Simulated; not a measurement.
# Calculations on CdSe

Part 1: Relaxation

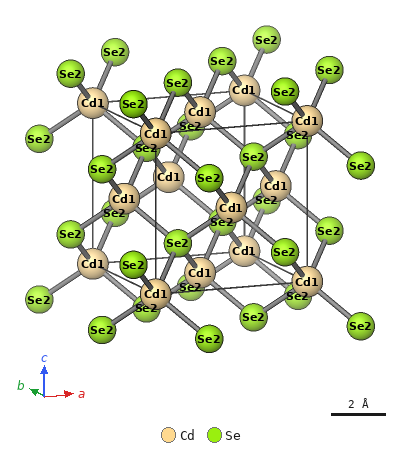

This is the input geometry for a relaxation of solid CdSe (set up in F-43m). The picture is a ball-and-stick view of the conventional cell (4 times the calculation's cell), seen slightly off an axis. Lengths and directions refer to the drawn axes.

Method: DFT PBE, scalar-relativistic, plane waves, PAW.

The input:
```yaml
crystal:
  lattice:
    - [0.0, 3.0702711986, 3.0702711986]
    - [3.0702711986, 0.0, 3.0702711986]
    - [3.0702711986, 3.0702711986, 0.0]
  atoms:
    - { symbol: Cd, position: [0.0, 0.0, 0.0] }
    - { symbol: Se, position: [0.75, 0.75, 0.75] }
basis:
  ecutwfc: 420
kpoints:
  mp_grid: { grid: [10, 10, 10] }
hamiltonian:
  xc: pbe
scf:
  occupations: { method: gaussian, width: 0.02 }
output:
  forces: true
  stress: true
  eigenvalues: true
  write_density: true
  write_potential: true
  elf: true
  volumetric_format: npy
relax:
  adjacent_minimum: "off"
  f_tol: 0.005
  max_steps: 80
  cell: { stress_tol: 0.05 }
```

Run as
```bash
dft run input.yaml --threads 1 --pin off --max-ram 2560MiB --backend cpu --events-out ev --progress --plain --runs-dir out
```

**What does the optimiser find from here?**

After 2 accepted moves (3 points after the start) the energy has fallen by 3.1 meV per atom. All forces vanish by symmetry, so only the cell relaxes. Pressure: 1.29 GPa at the start and −0.02 GPa at the end. The SCF was repeated once at an unchanged geometry on a basis and grid sized afresh for the cell, which shifted the energy by 0.2 meV per atom at most. No atom moves by more than 0.005 Å relative to the cell. The volume changes by +2.8 %, with a = b = c 6.141 → 6.197 Å (+0.9 %). Some distances before and after: Cd1–Se2 2.659 → 2.683 Å. The space group stays F-43m (No. 216).

After the run, drawn alike:

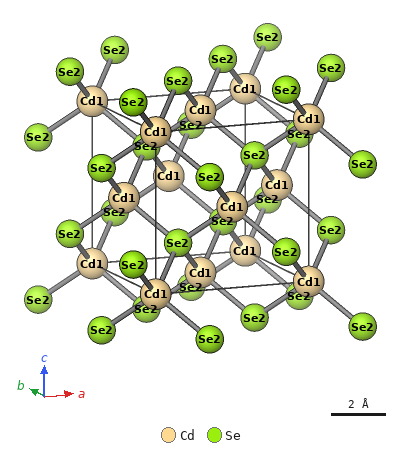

Part 2: Relaxation

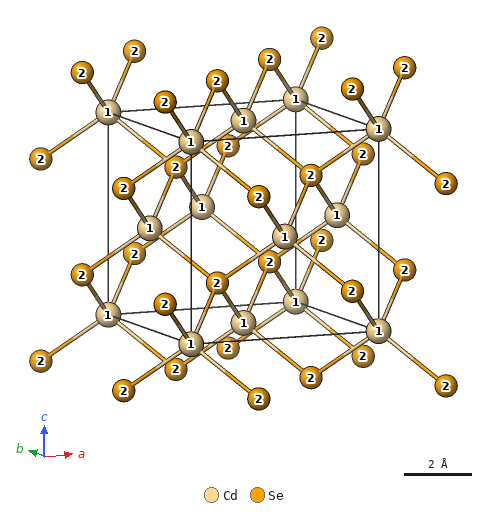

Crystalline CdSe (set up in F-43m), before the relaxation. A ball-and-stick model of the conventional cell (4 times the calculation's cell), seen slightly off an axis. Lengths and directions refer to the drawn axes.

Case: relaxed again under DFT PBEsol, scalar-relativistic, plane waves, PAW.

The calculation used DFT PBEsol, scalar-relativistic, plane waves, PAW.

Input file:
```yaml
crystal:
  lattice:
    - [0.0, 3.098414673, 3.098414673]
    - [3.098414673, 0.0, 3.098414673]
    - [3.098414673, 3.098414673, 0.0]
  atoms:
    - { symbol: Cd, position: [0.0, 0.0, 0.0] }
    - { symbol: Se, position: [0.75, 0.75, 0.75] }
basis:
  ecutwfc: 420
kpoints:
  mp_grid: { grid: [10, 10, 10] }
hamiltonian:
  xc: pbesol
scf:
  occupations: { method: gaussian, width: 0.02 }
output:
  forces: true
  stress: true
  eigenvalues: true
relax:
  adjacent_minimum: "off"
  f_tol: 0.005
  max_steps: 50
  cell: { stress_tol: 0.05 }
```

Launched with:
```bash
dft run input.yaml --threads 1 --pin off --max-ram 2560MiB --backend cpu --events-out ev --progress --plain --runs-dir out
```

### Predict the outcome.

No atom moves by more than 0.005 Å relative to the cell. The volume changes by −5.5 %, with a = b = c 6.197 → 6.082 Å (−1.9 %). Near-neighbour distances that change, for instance: Cd1–Se2 2.683 → 2.633 Å. The space group stays F-43m (No. 216). After 3 accepted moves (4 points after the start) the energy has fallen by 13.8 meV per atom. All forces vanish by symmetry, so only the cell relaxes. The pressure goes from −2.57 to 0.00 GPa. At 1 point the geometry stayed and the basis and grid were re-selected for the new cell (energy shift of 0.3 meV per atom at most each time). The run took 24 s on 1 thread of Arm Neoverse V2, with other jobs on the host, peak memory 0.38 GiB.

After the run, drawn alike:

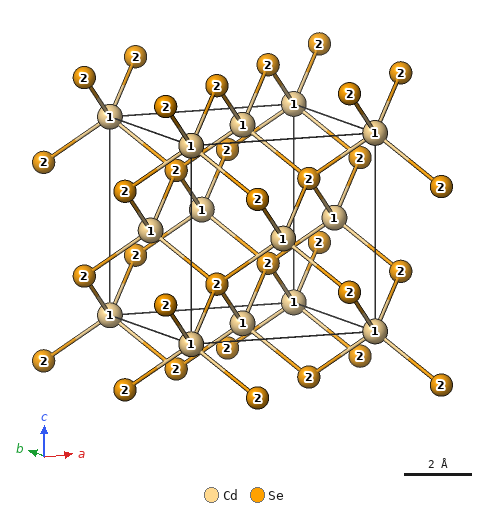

Part 3: A change

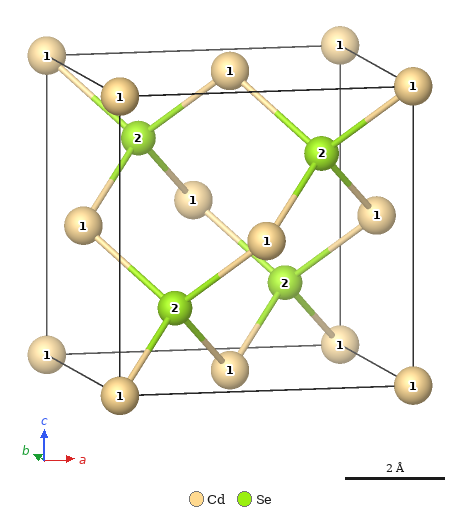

This is solid CdSe (set up in F-43m). Style: ball-and-stick. Shown: the conventional cell (4 times the calculation's cell), slightly off an axis. Lengths and directions refer to the drawn axes.

These are results of DFT r2SCAN, scalar-relativistic, plane waves, PAW, not measurements. Set-up: plane-wave cutoff 500 eV; k-point mesh 8 × 8 × 8; occupations gaussian; smearing width 0.02 eV; no spin polarisation.

Change: All lengths are scaled by −2.0 % (volume −6.0 %), the atoms keeping their fractional coordinates. No relaxation follows.

The input:
```yaml
crystal:
  lattice:
    - [0.0, 3.0041824931, 3.0041824931]
    - [3.0041824931, 0.0, 3.0041824931]
    - [3.0041824931, 3.0041824931, 0.0]
  atoms:
    - { symbol: Cd, position: [0.0, 0.0, 0.0] }
    - { symbol: Se, position: [0.75, 0.75, 0.75] }
basis:
  ecutwfc: 500
kpoints:
  mp_grid: { grid: [8, 8, 8] }
hamiltonian:
  xc: r2scan
scf:
  occupations: { method: gaussian, width: 0.02 }
output:
  forces: true
  stress: true
  eigenvalues: true
```

Launched with:
```bash
dft run input.yaml --threads 1 --pin off --max-ram 2560MiB --backend cpu --events-out ev --progress --plain --runs-dir out
```

Question: Predict the response.

Answer: Near-neighbour distances before and after: Cd–Se 2.656 → 2.602 Å. The space group stays F-43m (No. 216). The energy rises by 18.7 meV per atom. The pressure goes from 0.0 to 3.7 GPa. All forces vanish by symmetry.

Drawn alike, the variant:

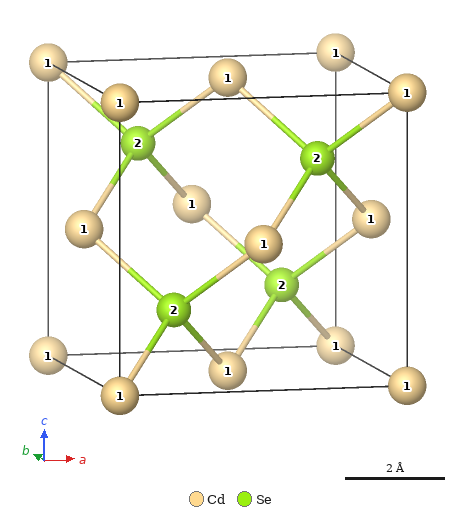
